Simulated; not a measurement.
**Geometry relaxation of MgO**

The run: geometry relaxation of MgO (P6₃/mmc, 4 atoms in the cell). Method and program: DFT PBE, scalar-relativistic, plane waves, PAW, no spin polarisation.

The structure comes from a database or a generator, so it may or may not be a known phase. Figures and captions count atoms from 1; the log counts them from 0 in places.

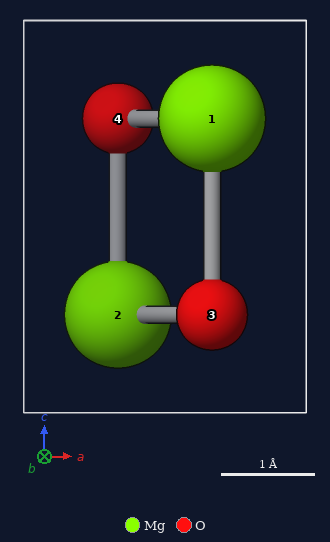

**Figure 1.** The starting structure (ball-and-stick view of the cell of the calculation, along the b axis; atoms are numbered from 1 in the order of the input). Near neighbours in the crystal (not all of them lie inside the picture): Mg has 5 O at 2.03 to 2.12 Å; O has 5 Mg at 2.03 to 2.12 Å.

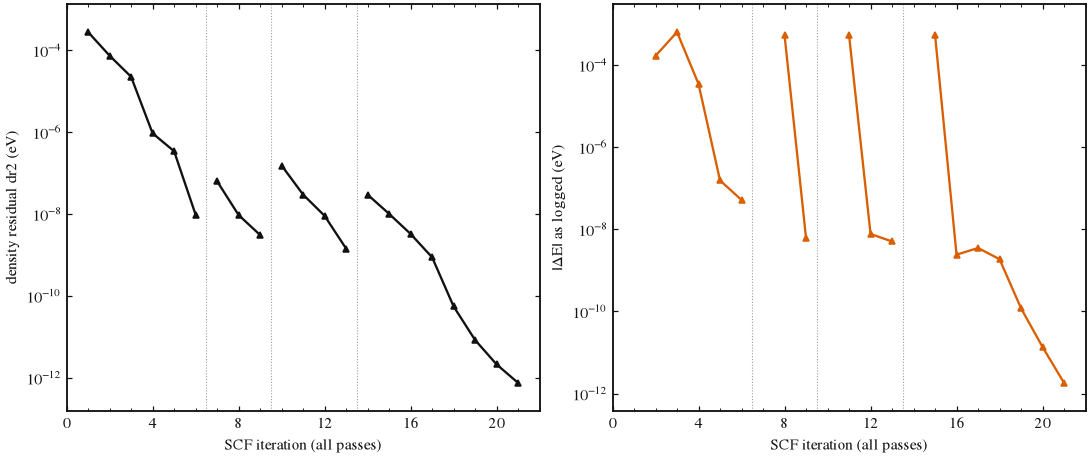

**Figure 2.** Convergence of the self-consistent field: density residual dr2 and size of the energy change against the SCF iteration. The dotted lines part the SCF passes of the relaxation: geometry steps, rejected trials and re-solves on a re-selected basis. The passes take 6, 3, 4 and 8 iterations.

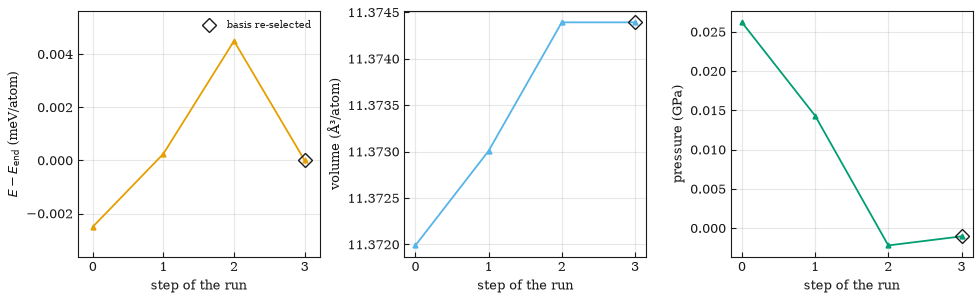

**Figure 3.** Progress of the relaxation, step by step (the first geometry is step 0 here and step 1 in the log). After 2 geometry steps the energy has risen by next to nothing (0.0 meV per atom). All forces vanish by symmetry, so only the cell relaxes. The pressure goes from 0.03 to 0.00 GPa. The atoms keep their places (all moves are under 0.005 Å). The lattice vectors keep their values. The space group stays P6_3/mmc (No. 194). A last SCF at the same geometry on a re-selected plane-wave basis shifts the energy by next to nothing (0.0 meV per atom). (Atoms are counted from 1 in the order of the input.)

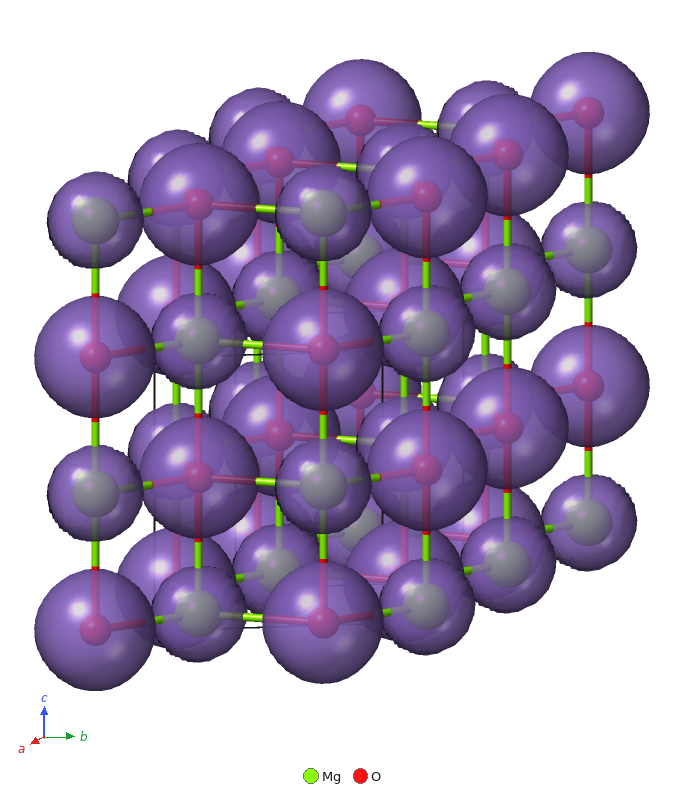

**Figure 4.** Isosurface of the valence electron density at 0.5 e/Å³ (purple), seen slightly off an axis. Sticks mark near contacts. The outline is the cell set on symmetry axes. At this value the density breaks into separate islands; it holds about 85 % of the electrons treated as valence (semicore included). It is pinched off along the Mg–O (2.03 Å) and Mg–O (2.12 Å) contacts. On the grid the lowest density along these lines, outside the cores, is 0.33 e/Å³ (Mg–O, 2.03 Å) and 0.28 e/Å³ (Mg–O, 2.12 Å). In a PAW calculation such maps are meaningful between the atoms, not at the nuclei.

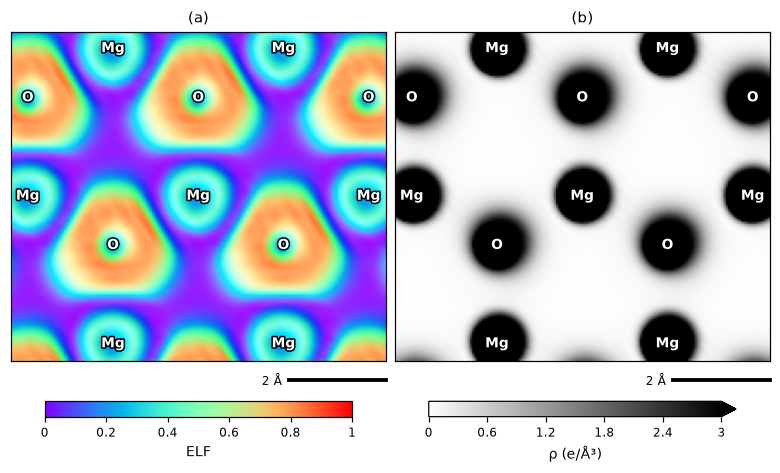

**Figure 5.** (a) ELF; (b) valence electron density on the (001) plane of the conventional cell. Atoms in the plane: Mg and O. Mg–O (2.03 Å): the density is about 0.39 e/Å³ at the midpoint; the ELF is about 0.35 at the midpoint. Away from the nuclei the density in this plane falls to 0.03 e/Å³ at its lowest.

These pictures come from the run below.

### Input file
```yaml
crystal:
  lattice:
    - [3.5207161421, 0.0, 0.0]
    - [-1.760358071, 3.0490296186, 0.0]
    - [0.0, 0.0, 4.2374418908]
  atoms:
    - { symbol: Mg, position: [0.6666666667, 0.3333333333, 0.75] }
    - { symbol: Mg, position: [0.3333333333, 0.6666666667, 0.25] }
    - { symbol: O, position: [0.6666666667, 0.3333333333, 0.25] }
    - { symbol: O, position: [0.3333333333, 0.6666666667, 0.75] }
basis:
  ecutwfc: 420
kpoints:
  mp_grid: { grid: [6, 6, 6] }
hamiltonian:
  xc: pbe
scf:
  occupations: { method: fixed }
output:
  forces: true
  stress: true
  eigenvalues: true
  write_density: true
  write_potential: true
  elf: true
  volumetric_format: npy
relax:
  adjacent_minimum: "off"
  f_tol: 0.001
  max_steps: 60
  cell: { stress_tol: 0.01 }
```

Launch command:
```bash
dft run input.yaml --threads 1 --pin off --max-ram 2560MiB --backend cpu --events-out ev --progress --plain --runs-dir out
```

### What the program printed
```
Engine: dft, aarch64-unknown-linux-gnu
Pseudopotentials: kind: paw
Pseudopotential: Mg, paw, valence charge 10, recommended cutoff 420 eV (normal), Mg.paw
Pseudopotential: O, paw, valence charge 6, recommended cutoff 420 eV (normal), O.paw
Functional definition: PBE
  parameter kappa = 0.804
  parameter beta = 0.06672455060314922
  exchange = pbe_x(kappa = kappa, mu = beta*pi^2/3)
  correlation = pbe_c(beta = beta)
Crystal: 4 atoms, lattice volume = 45.488 Å³
Basis set: ecut = 420 eV, 909 PW (Γ), exchange–correlation on 48×48×60 points (8 copies of the dense FFT grid, shifted against one another)
Bands: 20, of which v1, the nominal top of the filled ones, is band 16 counted from 1 (15 counted from 0)
Symmetry: 24 space group operations
Space group: P63/mmc (ITA 194), of the structure as read, at distance tolerance 3.6e-5 Å
k-points: 28 of 216
Non-local potential: Mg, projectors of the file, l = 0: 3, l = 1: 2, l = 2: 1
Non-local potential: O, projectors of the file, l = 0: 2, l = 1: 2, l = 2: 1
PAW form: soft (Blöchl's): semilocal exchange-correlation on the pseudo side does not see the compensation charge
PAW one-centre angular grid: Mg, 110 points (default); XC on 64 Gauss nodes
PAW one-centre angular grid: O, 110 points (default); XC on 64 Gauss nodes
Initial density: superposition of atomic densities (neutral atoms: chi_scale 0, normalization atom), corrected by the library's trained network
Initial wavefunctions: pseudopotential atomic-orbital guess
Functional: x = pbe(κ = 0.804, μ = 0.2195149727645171), c = pbe(β = 0.06672455060314922)
SCF iter   1: F=—  HF=-4988.138852 eV  |F-HF|=—  |Δ(HF+E_count)|=         —  Δρ=1.15e-3  dr2=2.78e-4  ethr=1.77e-3  ⟨swp⟩=4.7  Hψ=2306  notcnv=0  defer=51
preconditioner: auto → Resta (q_TF=auto, 2.573 Å⁻¹)  ε∞=3.2  [insulator: Δε(μ)=3.272 eV  Ē_g=14.729 eV  n_scr=20 (ndim 8)  ℏωp=22.0 eV  f_vac=0.063  ε∞_Penn≈3.2]
SCF iter   2: F=—  HF=-4988.138687 eV  |F-HF|=—  |Δ(HF+E_count)|=   1.66e-4  Δρ=5.72e-4  dr2=7.37e-5  ethr=8.69e-7  ⟨swp⟩=2.1  Hψ=1292  notcnv=0  defer=56
SCF iter   3: F=—  HF=-4988.139317 eV  |F-HF|=—  |Δ(HF+E_count)|=   6.30e-4  Δρ=2.77e-4  dr2=2.25e-5  ethr=2.30e-7  ⟨swp⟩=3.0  Hψ=1064  notcnv=0  defer=56
SCF iter   4: F=—  HF=-4988.139351 eV  |F-HF|=—  |Δ(HF+E_count)|=   3.44e-5  Δρ=5.41e-5  dr2=9.35e-7  ethr=7.04e-8  ⟨swp⟩=2.4  Hψ=920  notcnv=0  defer=56
SCF iter   5: F=—  HF=-4988.139351 eV  |F-HF|=—  |Δ(HF+E_count)|=   1.54e-7  Δρ=3.34e-5  dr2=3.42e-7  ethr=2.92e-9  ⟨swp⟩=2.0  Hψ=959  notcnv=0  defer=56
SCF iter   6: F=-4988.139351 eV  HF=-4988.139351 eV  |F-HF|=1.77e-8  |Δ(HF+E_count)|=   5.17e-8  Δρ=4.51e-6  dr2=9.66e-9  ethr=3.13e-10  ⟨swp⟩=10.2  Hψ=4097  notcnv=0
SCF 1 converged in 6 iterations: F = -4988.139351 eV  dr2 = 9.66e-9
  greatest PAW one-centre occupation: 1.000 electrons in one spin orbital (limit 2), on the Mg atom at site 1 (counted from 0), in its partial waves of l = 0
relax step   1: F+E_penalty+E_count = -4988.13935145 eV  Δ(F+E_penalty+E_count) = +0.000e0 eV  max|allowed force component| = 7.618e-17 eV/Å  Δτ_max = 0.0000 Å  P = +0.026 GPa  Ω = 45.488 Å³  (6 SCF iters, dr2 threshold 1.00e-7 eV, accepted)
Crystal: 4 atoms, lattice volume = 45.492 Å³
Initial density: handed on by an earlier stage of this run
Initial wavefunctions: those handed on with the density
iter 1 solved again at ethr=2.24e-10 eV; its pass at ethr=3.10e-3 eV (dr2=7.17e-8 eV) is discarded
SCF iter   1: F=—  HF=-4988.138805 eV  |F-HF|=—  |Δ(HF+E_count)|=         —  Δρ=1.91e-5  dr2=6.31e-8  ethr=2.24e-10  ⟨swp⟩=2.0  Hψ=2642  notcnv=0
preconditioner: auto → Resta (q_TF=auto, 2.573 Å⁻¹)  ε∞=3.2  [insulator: Δε(μ)=3.278 eV  Ē_g=14.729 eV  n_scr=20 (ndim 8)  ℏωp=22.0 eV  f_vac=0.064  ε∞_Penn≈3.2]
SCF iter   2: F=—  HF=-4988.139340 eV  |F-HF|=—  |Δ(HF+E_count)|=   5.34e-4  Δρ=9.29e-6  dr2=9.45e-9  ethr=1.97e-10  ⟨swp⟩=3.2  Hψ=1347  notcnv=0
SCF iter   3: F=-4988.139340 eV  HF=-4988.139340 eV  |F-HF|=6.67e-9  |Δ(HF+E_count)|=   6.13e-9  Δρ=5.49e-6  dr2=3.07e-9  ethr=1.79e-11  ⟨swp⟩=8.7  Hψ=3271  notcnv=0
SCF 2 converged in 3 iterations: F = -4988.139340 eV  dr2 = 3.07e-9
relax step   2: F+E_penalty+E_count = -4988.13933963 eV  Δ(F+E_penalty+E_count) = +1.182e-5 eV  max|allowed force component| = 2.080e-16 eV/Å  Δτ_max = 0.0000 Å  P = +0.014 GPa  Ω = 45.492 Å³  energy of the carried Pulay correction = -1.254e-5 eV  (3 SCF iters, dr2 threshold 5.74e-9 eV, accepted)
Crystal: 4 atoms, lattice volume = 45.498 Å³
iter 1 solved again at ethr=4.67e-10 eV; its pass at ethr=3.10e-3 eV (dr2=1.49e-7 eV) is discarded
SCF iter   1: F=—  HF=-4988.138788 eV  |F-HF|=—  |Δ(HF+E_count)|=         —  Δρ=2.09e-5  dr2=1.53e-7  ethr=4.67e-10  ⟨swp⟩=2.0  Hψ=2642  notcnv=0
preconditioner: auto → Resta (q_TF=auto, 2.573 Å⁻¹)  ε∞=3.2  [insulator: Δε(μ)=3.278 eV  Ē_g=14.728 eV  n_scr=20 (ndim 8)  ℏωp=22.0 eV  f_vac=0.064  ε∞_Penn≈3.2]
SCF iter   2: F=—  HF=-4988.139323 eV  |F-HF|=—  |Δ(HF+E_count)|=   5.35e-4  Δρ=1.30e-5  dr2=2.98e-8  ethr=4.67e-10  ⟨swp⟩=3.5  Hψ=1300  notcnv=0
SCF iter   3: F=—  HF=-4988.139323 eV  |F-HF|=—  |Δ(HF+E_count)|=   7.69e-9  Δρ=6.43e-6  dr2=9.02e-9  ethr=9.30e-11  ⟨swp⟩=2.0  Hψ=1002  notcnv=0
SCF iter   4: F=-4988.139323 eV  HF=-4988.139323 eV  |F-HF|=7.96e-10  |Δ(HF+E_count)|=   5.04e-9  Δρ=1.75e-6  dr2=1.43e-9  ethr=7.97e-12  ⟨swp⟩=6.8  Hψ=3408  notcnv=0
SCF 3 converged in 4 iterations: F = -4988.139323 eV  dr2 = 1.43e-9
relax step   3: F+E_penalty+E_count = -4988.13932298 eV  Δ(F+E_penalty+E_count) = +1.665e-5 eV  max|allowed force component| = 1.758e-16 eV/Å  Δτ_max = 0.0000 Å  P = -0.002 GPa  Ω = 45.498 Å³  energy of the carried Pulay correction = -2.976e-5 eV  (4 SCF iters, dr2 threshold 2.55e-9 eV, accepted)
Initial wavefunctions: pseudopotential atomic-orbital guess (no wavefunctions were taken with the density)
iter 1 solved again at ethr=2.46e-8 eV; its pass at ethr=3.10e-3 eV (dr2=7.88e-6 eV) is discarded
SCF iter   1: F=—  HF=-4988.138807 eV  |F-HF|=—  |Δ(HF+E_count)|=         —  Δρ=1.67e-5  dr2=2.97e-8  ethr=2.46e-8  ⟨swp⟩=3.2  Hψ=3847  notcnv=0  defer=55
SCF iter   2: F=—  HF=-4988.139341 eV  |F-HF|=—  |Δ(HF+E_count)|=   5.34e-4  Δρ=9.05e-6  dr2=1.01e-8  ethr=9.29e-11  ⟨swp⟩=3.1  Hψ=1399  notcnv=0  defer=51
SCF iter   3: F=—  HF=-4988.139341 eV  |F-HF|=—  |Δ(HF+E_count)|=   2.41e-9  Δρ=5.66e-6  dr2=3.26e-9  ethr=3.16e-11  ⟨swp⟩=2.1  Hψ=1011  notcnv=0  defer=51
SCF iter   4: F=—  HF=-4988.139341 eV  |F-HF|=—  |Δ(HF+E_count)|=   3.50e-9  Δρ=2.98e-6  dr2=8.75e-10  ethr=1.02e-11  ⟨swp⟩=2.0  Hψ=784  notcnv=0  defer=51
SCF iter   5: F=—  HF=-4988.139341 eV  |F-HF|=—  |Δ(HF+E_count)|=   1.87e-9  Δρ=7.46e-7  dr2=5.52e-11  ethr=2.73e-12  ⟨swp⟩=2.0  Hψ=1008  notcnv=0  defer=51
SCF iter   6: F=—  HF=-4988.139341 eV  |F-HF|=—  |Δ(HF+E_count)|=  1.19e-10  Δρ=2.88e-7  dr2=8.34e-12  ethr=1.00e-12  ⟨swp⟩=1.0  Hψ=560  notcnv=0  defer=51
SCF iter   7: F=—  HF=-4988.139341 eV  |F-HF|=—  |Δ(HF+E_count)|=  1.36e-11  Δρ=1.43e-7  dr2=2.12e-12  ethr=1.00e-12  ⟨swp⟩=1.0  Hψ=560  notcnv=0  defer=51
SCF iter   8: F=-4988.139341 eV  HF=-4988.139341 eV  |F-HF|=9.09e-13  |Δ(HF+E_count)|=  1.82e-12  Δρ=8.61e-8  dr2=7.49e-13  ethr=1.00e-12  ⟨swp⟩=7.0  Hψ=2520  notcnv=0
SCF 4 converged in 8 iterations: F = -4988.139341 eV  dr2 = 7.49e-13
relax step   4: F+E_penalty+E_count = -4988.13934096 eV  Δ(F+E_penalty+E_count) = -1.798e-5 eV  max|allowed force component| = 1.365e-16 eV/Å  Δτ_max = 0.0000 Å  P = -0.001 GPa  Ω = 45.498 Å³  stress off target by 4.02e-3 GPa  SCF on the basis re-selected at this cell (its energy is not comparable with the rows above)  (8 SCF iters)
basis re-selected at this cell: Δ(F+E_penalty+E_count) = -1.798e-5 eV, ΔP = +0.001 GPa vs the last step (what re-selecting the basis moved, of the pressure what is left beyond the Pulay correction that the steps carried, after the strain that the cell walked since its last selection, with what the two solves' SCF thresholds leave and, on support functions, any second-order correction that the steps lacked; it is no measure of the basis error at this ecutwfc). This SCF's stress stands 4.02e-3 GPa from its target on what of the cell is left free (relax.cell.stress_tol is 1.00e-2 GPa) and its largest allowed force component is 1.36e-16 eV/Å (relax.f_tol is 1.00e-3 eV/Å): within both
SCF converged after 8 iterations
Free energy (F): -4988.139341 eV
Harris-Foulkes:  -4988.139341 eV  (|F-HF|=9.09e-13)
Internal energy: -4988.139341 eV  (E = F + TS)
E sigma→0 (E₀):  -4988.139341 eV
Fermi energy:    5.859323 eV
--- Per-component energies (eV) ---
  E_band       = -657.829341
  E_kinetic    = 508.668990
  E_local      = -3684.273211  (includes V_loc(G=0)·N_el)
  E_nonlocal   = 285.743219
  E_hartree    = 1312.655517
  E_xc         = -209.326672
  E_vxc        = -268.093615  (∫ρ·V_xc dr)
  E_paw        = -900.102007  (= ΣΔE_a)
  E_vpaw       = -125.190730  (= ΣTr[D̂ρ^β])
  E_aug_tail   = 0.004996  (compensation charges beyond the density's cutoff)
  E_ewald      = -2301.510174
  E_smearing   = -0.000000  (= −TS)
  E_closure    = 0.000000  (closes the sum)
  Σ components = -4988.139341   (vs F -4988.139341, Δ=0.00e0)
--- Forces (eV/Å), atoms counted from 1 ---
  atom   1  Mg    -0.00000000     0.00000000     0.00000000
  atom   2  Mg     0.00000000    -0.00000000     0.00000000
  atom   3  O      0.00000000     0.00000000     0.00000000
  atom   4  O      0.00000000    -0.00000000     0.00000000
  max |Σ_I F_I| component: 4.74e-17 eV/Å
--- Stress (GPa, compression-positive) ---
       -0.003575      -0.000000       0.000000
        0.000000      -0.003575       0.000000
        0.000000       0.000000       0.004023
  P = ⅓ Tr σ = -0.0010 GPa (-0.010 kbar)
--- Band table (eV; the first three rows and the last of 28) ---
  k-point 0: bands = ["-66.5213", "-66.5108", "-33.3039", "-33.2870", "-33.2870", "-33.2634", "-33.2634", "-33.2379", "-10.9269", "-9.6241", "2.3508", "4.1986", "4.1986", "5.0886", "5.0886", "5.8593", "9.1377", "15.0781", "17.8112", "18.2305"]
  k-point 1: bands = ["-66.5206", "-66.5115", "-33.3000", "-33.2854", "-33.2854", "-33.2650", "-33.2650", "-33.2428", "-10.8380", "-9.7080", "2.4682", "4.2544", "4.2544", "5.0250", "5.0250", "5.3589", "9.6856", "14.5946", "18.1442", "18.1442"]
  k-point 2: bands = ["-66.5187", "-66.5134", "-33.2889", "-33.2811", "-33.2811", "-33.2692", "-33.2692", "-33.2559", "-10.5955", "-9.9410", "2.8428", "4.4024", "4.4085", "4.4085", "4.8536", "4.8536", "10.8298", "13.4788", "18.1721", "18.1721"]
  k-point 27: bands = ["-66.5154", "-66.5154", "-33.3121", "-33.3121", "-33.2826", "-33.2826", "-33.2468", "-33.2468", "-9.9478", "-9.9478", "2.3775", "2.3775", "3.4816", "3.4816", "5.4942", "5.4942", "13.9124", "13.9124", "16.4483", "16.4483"]
--- Relaxed structure (3 steps of the walk, 3 accepted, 1 SCFs on fresh bases) ---
  F+E_penalty+E_count = -4988.13934096 eV   max|allowed force component| = 1.365e-16 eV/Å   (the final SCF, on the basis selected at the relaxed cell)
  cell:  # Å, volume = 45.4976 Å³
    - [3.520781246570619, -2.8868091144503476e-11, 0.0]
    - [-1.7603906232603088, 3.0490860007124336, 0.0]
    - [0.0, 0.0, 4.238180904460342]
  atoms:
    - { symbol: Mg, position: [0.6666666666666665, 0.3333333333333332, 0.75] }
    - { symbol: Mg, position: [0.3333333333333332, 0.6666666666666664, 0.24999999999999997] }
    - { symbol: O, position: [0.6666666666666665, 0.3333333333333332, 0.24999999999999997] }
    - { symbol: O, position: [0.3333333333333332, 0.6666666666666664, 0.75] }
```

### Trajectory as extended XYZ (Å, eV, eV/Å), 4 frames, from step=1 to step=4
```
4
Lattice="3.5207 0.0000 0.0000 -1.7604 3.0490 0.0000 0.0000 0.0000 4.2374" Properties=species:S:1:pos:R:3:forces:R:3 step=1 energy=-4988.13935 pressure_GPa=0.03
Mg    1.7604    1.0163    3.1781    0.0000   0.0000   0.0000
Mg    0.0000    2.0327    1.0594    0.0000   0.0000   0.0000
O     1.7604    1.0163    1.0594    0.0000   0.0000   0.0000
O     0.0000    2.0327    3.1781    0.0000   0.0000   0.0000
4
Lattice="3.5208 0.0000 0.0000 -1.7604 3.0491 0.0000 0.0000 0.0000 4.2377" Properties=species:S:1:pos:R:3:forces:R:3 step=2 energy=-4988.13934 pressure_GPa=0.01
Mg    1.7604    1.0164    3.1783    0.0000   0.0000   0.0000
Mg    0.0000    2.0327    1.0594    0.0000   0.0000   0.0000
O     1.7604    1.0164    1.0594    0.0000   0.0000   0.0000
O     0.0000    2.0327    3.1783    0.0000   0.0000   0.0000
4
Lattice="3.5208 0.0000 0.0000 -1.7604 3.0491 0.0000 0.0000 0.0000 4.2382" Properties=species:S:1:pos:R:3:forces:R:3 step=3 energy=-4988.13932 pressure_GPa=-0.00
Mg    1.7604    1.0164    3.1786    0.0000   0.0000   0.0000
Mg    0.0000    2.0327    1.0595    0.0000   0.0000   0.0000
O     1.7604    1.0164    1.0595    0.0000   0.0000   0.0000
O     0.0000    2.0327    3.1786    0.0000   0.0000   0.0000
4
Lattice="3.5208 0.0000 0.0000 -1.7604 3.0491 0.0000 0.0000 0.0000 4.2382" Properties=species:S:1:pos:R:3:forces:R:3 step=4 energy=-4988.13934 pressure_GPa=-0.00
Mg    1.7604    1.0164    3.1786    0.0000   0.0000   0.0000
Mg    0.0000    2.0327    1.0595    0.0000   0.0000   0.0000
O     1.7604    1.0164    1.0595    0.0000   0.0000   0.0000
O     0.0000    2.0327    3.1786    0.0000   0.0000   0.0000
```

### Results in brief

- outcome: converged
- space group (tolerance 0.01 Å): P6₃/mmc (194)
- electrons treated: 32
- free energy: −4988.1393 eV
- Fermi energy: 5.859 eV
- gap on the k-point mesh: 3.28 eV
- pressure: 0.00 GPa
- final volume: 45.50 Å³
- largest force (length of the vector) at the end: under 0.001 eV/Å
- final cell: a = 3.521 Å, b = 3.521 Å, c = 4.238 Å, α = 90.00°, β = 90.00°, γ = 120.00°
- hardware: 1 thread of Arm Neoverse V2, 24 GiB of memory available, shared host
- wall time: 4.9 s
- peak memory: 0.29 GiB
